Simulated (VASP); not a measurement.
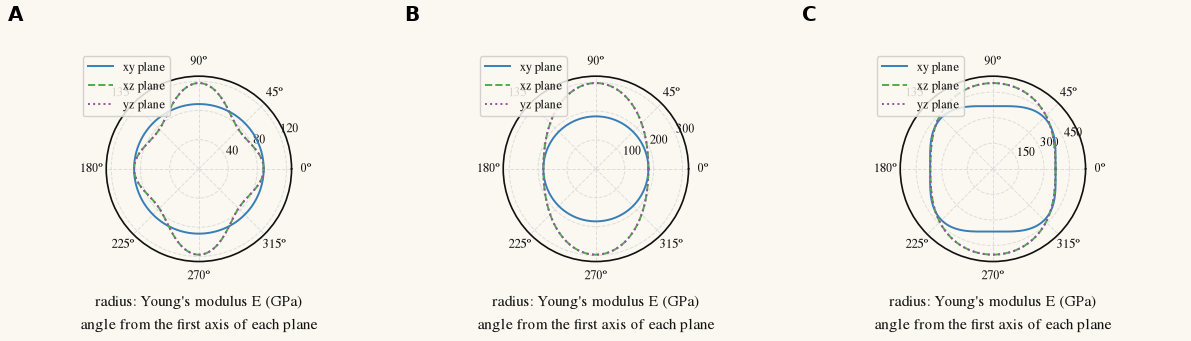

Each panel shows the Young's modulus as a function of direction in the xy, xz and yz planes for one of these solids: Si, P6/mmm (No. 191), 15.0 Å³/atom; Si₂W, I4/mmm (No. 139), 13.7 Å³/atom; ZnS, P6_3mc (No. 186), 20.2 Å³/atom.

Method: plane-wave DFT, no spin polarisation; elastic constants in Voigt order on the axes of the given cell (VASP 6.6.1). Level: PBE.

**Which panel belongs to which solid?**

A is ZnS (E along x, y, z: 88.8, 88.8, 118 GPa); B is Si (E along x, y, z: 182, 182, 297 GPa); C is Si₂W (E along x, y, z: 368, 368, 503 GPa).

Cost: 3 timed runs behind this (PBE elastic-constant) took 62 s to 15 min of wall time each, on one MPI rank of Intel Xeon 6975P-C (Granite Rapids) or Intel Xeon Platinum 8488C (Sapphire Rapids). Shared hosts.
